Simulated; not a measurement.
Input

```
crystal:
  lattice:
    - [0.0, -7.208609557, -5.263967225]
    - [7.208609557, 0.0, 5.263967225]
    - [-7.208609557, 0.0, 5.263967225]
  atoms:
    - { symbol: Hf, position: [0.25, 0.25, 0.5] }
    - { symbol: Hf, position: [0.75, 0.5, 0.75] }
    - { symbol: Hf, position: [0.25, 0.5, 0.25] }
    - { symbol: Hf, position: [0.25, 0.0, 0.75] }
    - { symbol: Hf, position: [0.75, 0.25, 0.0] }
    - { symbol: Hf, position: [0.75, 0.75, 0.5] }
    - { symbol: Hf, position: [0.25, 0.75, 0.0] }
    - { symbol: Hf, position: [0.75, 0.0, 0.25] }
    - { symbol: Hf, position: [0.0, 0.5, 0.5] }
    - { symbol: Hf, position: [0.5, 0.75, 0.75] }
    - { symbol: Hf, position: [0.0, 0.75, 0.25] }
    - { symbol: Hf, position: [0.0, 0.25, 0.75] }
    - { symbol: Hf, position: [0.5, 0.5, 0.0] }
    - { symbol: Hf, position: [0.5, 0.0, 0.5] }
    - { symbol: Hf, position: [0.0, 0.0, 0.0] }
    - { symbol: Hf, position: [0.5, 0.25, 0.25] }
    - { symbol: O, position: [0.25, 0.2216260487, 0.7216260487] }
    - { symbol: O, position: [0.75, 0.4716260487, 0.9716260487] }
    - { symbol: O, position: [0.25, 0.4716260487, 0.4716260487] }
    - { symbol: O, position: [0.25, 0.9716260487, 0.9716260487] }
    - { symbol: O, position: [0.75, 0.2216260487, 0.2216260487] }
    - { symbol: O, position: [0.75, 0.7216260487, 0.7216260487] }
    - { symbol: O, position: [0.25, 0.7216260487, 0.2216260487] }
    - { symbol: O, position: [0.75, 0.9716260487, 0.4716260487] }
    - { symbol: O, position: [0.5, 0.5283739513, 0.7783739513] }
    - { symbol: O, position: [1.0, 0.7783739513, 0.0283739513] }
    - { symbol: O, position: [0.5, 0.7783739513, 0.5283739513] }
    - { symbol: O, position: [0.5, 0.2783739513, 0.0283739513] }
    - { symbol: O, position: [1.0, 0.5283739513, 0.2783739513] }
    - { symbol: O, position: [1.0, 0.0283739513, 0.7783739513] }
    - { symbol: O, position: [0.5, 0.0283739513, 0.2783739513] }
    - { symbol: O, position: [1.0, 0.2783739513, 0.5283739513] }
    - { symbol: O, position: [0.5, 0.2783739513, 0.5283739513] }
    - { symbol: O, position: [1.0, 0.5283739513, 0.7783739513] }
    - { symbol: O, position: [0.5, 0.5283739513, 0.2783739513] }
    - { symbol: O, position: [0.5, 0.0283739513, 0.7783739513] }
    - { symbol: O, position: [1.0, 0.2783739513, 0.0283739513] }
    - { symbol: O, position: [1.0, 0.7783739513, 0.5283739513] }
    - { symbol: O, position: [0.5, 0.7783739513, 0.0283739513] }
    - { symbol: O, position: [1.0, 0.0283739513, 0.2783739513] }
    - { symbol: O, position: [0.25, 0.9716260487, 0.4716260487] }
    - { symbol: O, position: [0.75, 0.2216260487, 0.7216260487] }
    - { symbol: O, position: [0.25, 0.2216260487, 0.2216260487] }
    - { symbol: O, position: [0.25, 0.7216260487, 0.7216260487] }
    - { symbol: O, position: [0.75, 0.9716260487, 0.9716260487] }
    - { symbol: O, position: [0.75, 0.4716260487, 0.4716260487] }
    - { symbol: O, position: [0.25, 0.4716260487, 0.9716260487] }
    - { symbol: O, position: [0.75, 0.7216260487, 0.2216260487] }
    - { symbol: Hf, position: [0.0, 0.25, 0.25] }
  host:
    lattice:
      - [3.6043047785, 0.0, 0.0]
      - [0.0, 3.6043047785, 0.0]
      - [0.0, 0.0, 5.263967225]
    atoms:
      - { symbol: Hf, position: [0.5, 0.5, 0.5] }
      - { symbol: Hf, position: [0.0, 0.0, 0.0] }
      - { symbol: O, position: [0.0, 0.5, 0.6932520973] }
      - { symbol: O, position: [0.5, 0.0, 0.8067479027] }
      - { symbol: O, position: [0.5, 0.0, 0.3067479027] }
      - { symbol: O, position: [0.0, 0.5, 0.1932520973] }
basis:
  ecutwfc: 420
  xc_grid: 2
kpoints:
  mp_grid: { grid: [2, 2, 2], shift: [0.5, 0.5, 0.5] }
hamiltonian:
  xc: pbe
scf:
  occupations: { method: gaussian, width: 0.01 }
output:
  forces: true
  stress: false
  eigenvalues: true
  charged_corrections: { defect_position: [0.0, 0.25, 0.25] }
  write_density: true
  write_potential: true
  elf: true
  volumetric_format: npy
relax:
  adjacent_minimum: "off"
  f_tol: 0.025
  max_steps: 45
```

Run with:

```sh
dft run input.yaml --threads 4 --pin off --max-ram 10240MiB --backend cpu --events-out ev --progress --plain --runs-dir out
```

The fields are those of the run's last geometry, not of the input's.

Computed with DFT PBE, scalar-relativistic, plane waves, PAW.

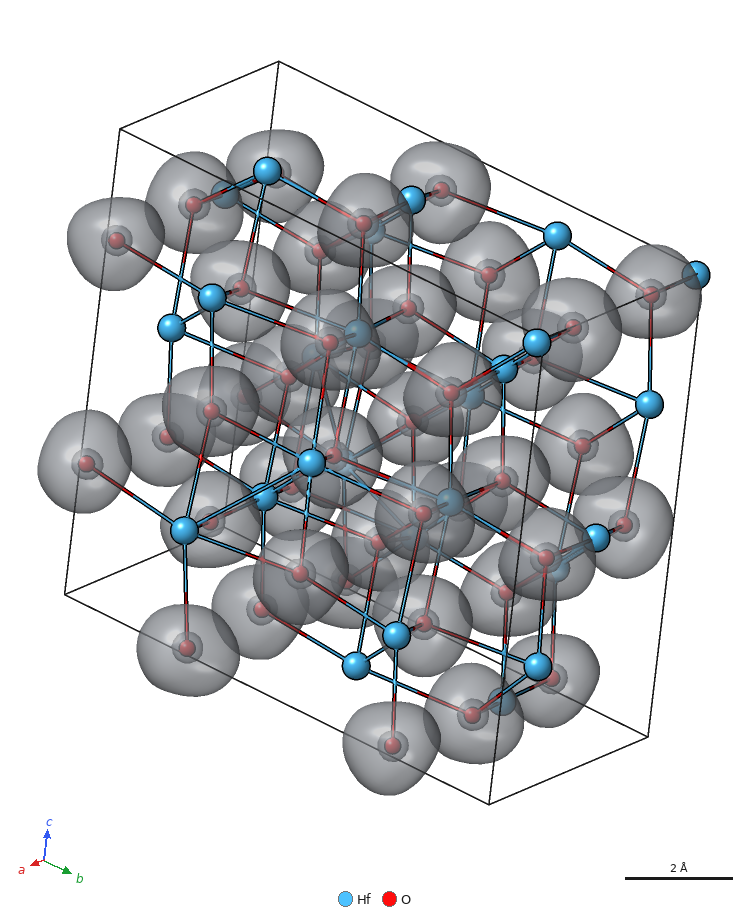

Hf$_{17}$O$_{32}$ (cell with a defect). Isosurface of the ELF at 0.6 (grey), seen slightly off an axis. Core shells and regions of very low density are left out. Sticks mark near contacts.

Core electrons are frozen (PAW), and the valence fields are smoothed inside the atomic spheres.

Question: What do the ELF domains correspond to?

Answer: At this value the surface marks out 32 regions wrapped around O (the valence shell of each), counted in one cell of 49 atoms. Regions shared between cells count once.

Values along some short contacts:
Hf–O (2.04 Å): the ELF peaks at about 0.85 in the valence shell of O, 0.6 Å from its nucleus, and drops to about 0.20 between the two atoms; no localised pair shows between them. Hf–Hf (2.72 Å): the ELF is about 0.40 at the midpoint.

Question: Does the calculation give a band gap?

Answer: It is gapped, with a Kohn–Sham gap of 1.3 eV on the k-point mesh (the band edges may lie off the mesh, which would make the gap smaller).

Time and hardware: the PBE relaxation behind this (49 atoms in its input) needed 6.2 min on 4 threads of Arm Neoverse V2, with a peak memory of 3.1 GiB. The machine was shared, and the program was a development build.
